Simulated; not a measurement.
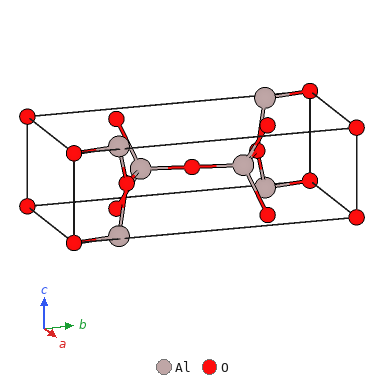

System: Al₂O₃, space group Pnnm (No. 58). The picture shows the cell.

Structure:
```yaml
crystal:
  lattice:
    - [4.71218, 0.00000, 0.00000]
    - [0.00000, 9.70354, 0.00000]
    - [0.00000, 0.00000, 3.02571]
  atoms:
    - { symbol: Al, position: [0.43174, 0.32956, 0.50000] }
    - { symbol: Al, position: [0.56826, 0.67044, 0.50000] }
    - { symbol: Al, position: [0.93174, 0.17044, 0.00000] }
    - { symbol: Al, position: [0.06826, 0.82956, 0.00000] }
    - { symbol: O, position: [0.75455, 0.22696, 0.50000] }
    - { symbol: O, position: [0.00000, 0.00000, 0.00000] }
    - { symbol: O, position: [0.74545, 0.72696, 0.00000] }
    - { symbol: O, position: [0.25455, 0.27304, 0.00000] }
    - { symbol: O, position: [0.24545, 0.77304, 0.50000] }
    - { symbol: O, position: [0.50000, 0.50000, 0.50000] }
```

Displacement pattern for amplitude 1 (x, y, z for each atom, in the order of the cell):
```tsv
atom	x	y	z
Al1	0.68	-0.10	0.00
Al2	-0.68	0.10	0.00
Al3	0.68	0.10	0.00
Al4	-0.68	-0.10	0.00
O5	0.93	0.38	0.00
O6	0.00	0.00	0.00
O7	-0.93	0.38	0.00
O8	0.93	-0.38	0.00
O9	-0.93	-0.38	0.00
O10	0.00	0.00	0.00
```

Method: a normal mode of the cell frozen into a crystal at growing amplitude, by plane-wave density functional theory with PAW datasets, free energies less that of the undisturbed cell, pressure positive in compression; scalar-relativistic. Level: PBE, no spin polarisation.

- wave cutoff: 420 eV
- k mesh: 6×4×8
- occupations: Gaussian
- smearing width: 0.05 eV
- k shift: (0, 0, 0) (mesh steps)
- start: relaxed

Predict the energy change, force along the mode and pressure against mode amplitude. The mode amplitude takes the values −0.120, −0.090, −0.060, −0.030, 0.000, 0.030, 0.060, 0.090, 0.105, 0.120 Å.

The energy rises on both sides of the starting structure, which is therefore the lowest of these points. The energy change is 11.1 meV/cell at mode amplitude −0.120 Å and 6.8 meV/cell at 0.120 Å; the lowest computed point is at mode amplitude 0.000 Å (0.0 meV/cell), in a single well. The force along the mode falls from 0.2007 eV/Å at mode amplitude −0.120 Å to −0.1075 eV/Å at 0.120 Å, and changes sign near 0.003 Å. The pressure rises from −1.258 GPa at mode amplitude −0.120 Å to 0.789 GPa at 0.120 Å, and changes sign near −0.002 Å.

```json
{"mode amplitude, largest move (Å)": "-0.120", "energy change (meV/cell)": "11.1", "force along the mode (eV/Å)": "0.2007", "pressure (GPa)": "-1.258"}
{"mode amplitude, largest move (Å)": "-0.090", "energy change (meV/cell)": "6.0", "force along the mode (eV/Å)": "0.1398", "pressure (GPa)": "-0.893"}
{"mode amplitude, largest move (Å)": "-0.060", "energy change (meV/cell)": "2.6", "force along the mode (eV/Å)": "0.0873", "pressure (GPa)": "-0.559"}
{"mode amplitude, largest move (Å)": "-0.030", "energy change (meV/cell)": "0.7", "force along the mode (eV/Å)": "0.0421", "pressure (GPa)": "-0.254"}
{"mode amplitude, largest move (Å)": "0.000", "energy change (meV/cell)": "0.0", "force along the mode (eV/Å)": "0.0031", "pressure (GPa)": "0.019"}
{"mode amplitude, largest move (Å)": "0.030", "energy change (meV/cell)": "0.4", "force along the mode (eV/Å)": "-0.0303", "pressure (GPa)": "0.260"}
{"mode amplitude, largest move (Å)": "0.060", "energy change (meV/cell)": "1.8", "force along the mode (eV/Å)": "-0.0595", "pressure (GPa)": "0.469"}
{"mode amplitude, largest move (Å)": "0.090", "energy change (meV/cell)": "3.9", "force along the mode (eV/Å)": "-0.0848", "pressure (GPa)": "0.645"}
{"mode amplitude, largest move (Å)": "0.105", "energy change (meV/cell)": "5.3", "force along the mode (eV/Å)": "-0.0965", "pressure (GPa)": "0.721"}
{"mode amplitude, largest move (Å)": "0.120", "energy change (meV/cell)": "6.8", "force along the mode (eV/Å)": "-0.1075", "pressure (GPa)": "0.789"}
```

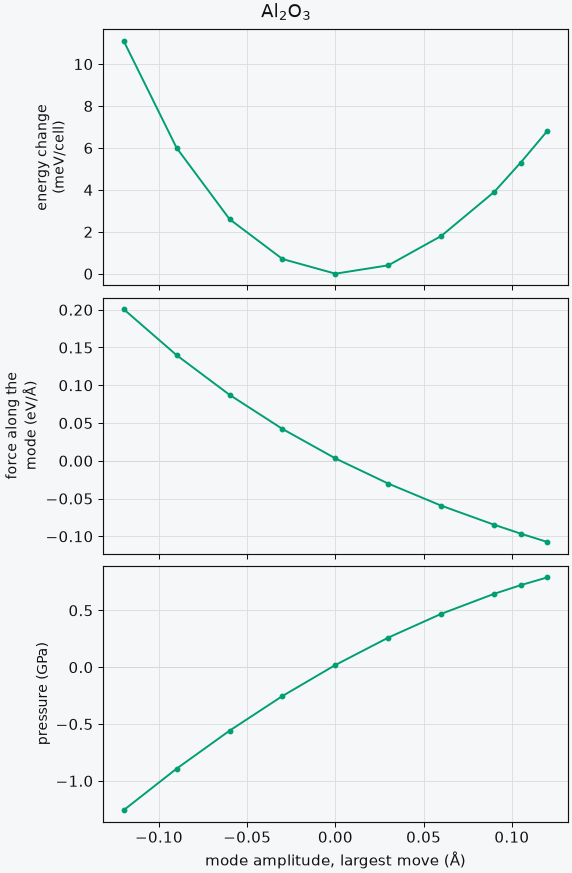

Cost: 10 of the runs behind this (PBE single point; inputs of 10 atoms) took 20 to 31 s of wall time each (median 23 s), on 2 threads of Intel Xeon at 2.5 GHz (Skylake/Cascade Lake). Launch command: `dft run input.yaml --threads 2 --pin off --max-ram 5120MiB --backend cpu --events-out ev --progress --plain --runs-dir out`. The hosts were shared, and the program was a development build.
